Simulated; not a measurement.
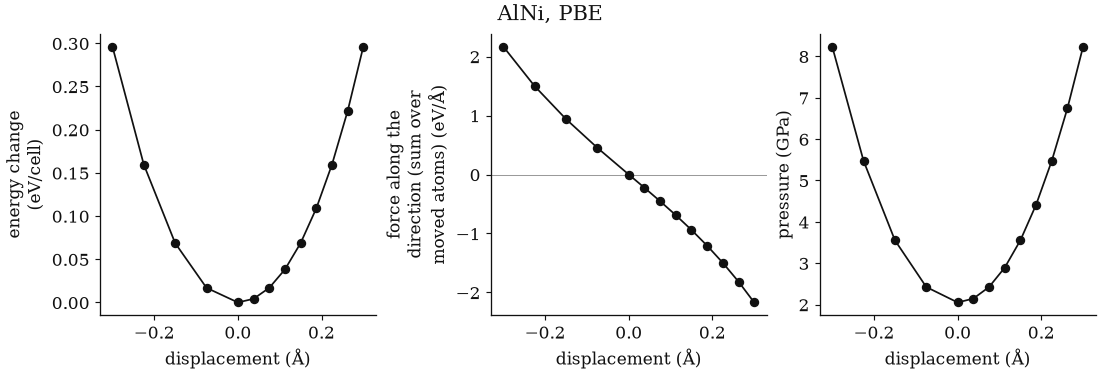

The picture above shows the energy change, force along the direction (sum over moved atoms) and pressure against displacement for AlNi, space group Pm-3m (No. 221).

Cell as given: a = 2.881 Å, b = 2.881 Å, c = 2.881 Å, α = 90.00°, β = 90.00°, γ = 90.00°; 2 atoms.

Method: all atoms of one element of a crystal moved along a line, all else fixed, by plane-wave density functional theory with PAW datasets, free energies less that of the undisturbed cell, pressure positive in compression; scalar-relativistic. Level: PBE, no spin polarisation.

- wave cutoff: 420 eV
- k mesh: 16×16×16
- occupations: Gaussian
- smearing width: 0.15 eV
- k shift: (0, 0, 0) (mesh steps)
- start: as given
- moved element: Al
- direction: (−0.5774, −0.5774, −0.5774) (Cartesian unit vector)

The points at displacement −0.225, −0.075, 0.15 and 0.3 follow from computed ones by symmetry.

Give the values behind the plot as a table.

```
displacement (Å)  energy change (eV/cell)  force along the direction (sum over moved atoms) (eV/Å)  pressure (GPa)
         -0.3000                   0.2962                                                     2.17           8.237
         -0.2250                   0.1596                                                     1.50           5.473
         -0.1500                   0.0687                                                     0.94           3.554
         -0.0750                   0.0169                                                     0.45           2.425
          0.0000                   0.0000                                                     0.00           2.052
          0.0375                   0.0042                                                    -0.22           2.145
          0.0750                   0.0169                                                    -0.45           2.425
          0.1125                   0.0382                                                    -0.69           2.893
          0.1500                   0.0687                                                    -0.94           3.554
          0.1875                   0.1089                                                    -1.21           4.412
          0.2250                   0.1596                                                    -1.50           5.473
          0.2625                   0.2216                                                    -1.82           6.745
          0.3000                   0.2962                                                    -2.17           8.237
```

Caveats: no spin polarisation, a magnetic state may lie lower; reference crystal is not relaxed.

Timing: 9 of the runs behind this (PBE single point; inputs of 2 atoms) took 9.7 to 27 s of wall time each (median 21 s), on one thread of Intel Xeon at 2.5 GHz (Skylake/Cascade Lake). Launch command: `dft run input.yaml --threads 1 --pin off --max-ram 2560MiB --backend cpu --events-out ev --progress --plain --runs-dir out`. The hosts were shared, so the times are rough. The program was a development build.
